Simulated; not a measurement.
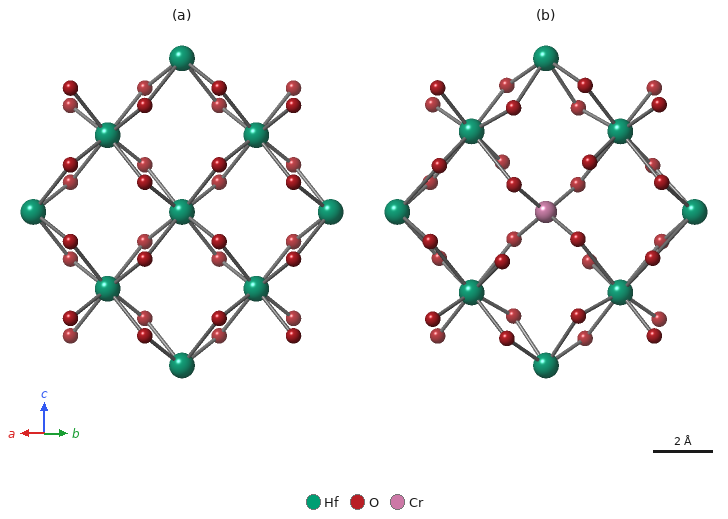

Left: perfect HfO2. Right: the same region with one point defect, after relaxing the atoms in a supercell of 48 sites. Style: ball-and-stick. Shown: the atoms within 6.0 Å of one point, in a slice 4.2 Å thick across the line of sight, along [110].

Level of theory: DFT PBE, scalar-relativistic, plane waves, PAW. (plane-wave cutoff 420 eV; k-point mesh 2 × 2 × 2; occupations gaussian; smearing width 0.01 eV; mesh shifted by (0.5, 0.5, 0.5); collinear spin) The cell is small and the k-mesh coarse, so the numbers are rough. The axes drawn are those of the host's conventional cell.

Q: What kind of defect was made?

A: A hafnium atom is replaced by chromium.

The charge state of the cell is 0.

Q: What does the relaxation do around it?

A: In the host the Hf atom has 8 O at 2.07 to 2.42 Å; the Cr atom ends with 4 O at 1.81 Å. Of the host's atoms, an oxygen atom moves furthest from its site, by 0.32 Å. The cell's net moment is 2.00 μB. Relaxing the atoms from the host's sites lowers the energy by 1.33 eV. At a tolerance of 0.02 Å the relaxed supercell has space group I-42m.

Wall times with 48 atoms in the input, where recorded: PBE single point, 23 s; PBE relaxation, 17 min. They ran on 4 threads of Arm Neoverse V1. The times give a sense of scale, and aren't a controlled comparison. The machines were shared, and the program was a development build.
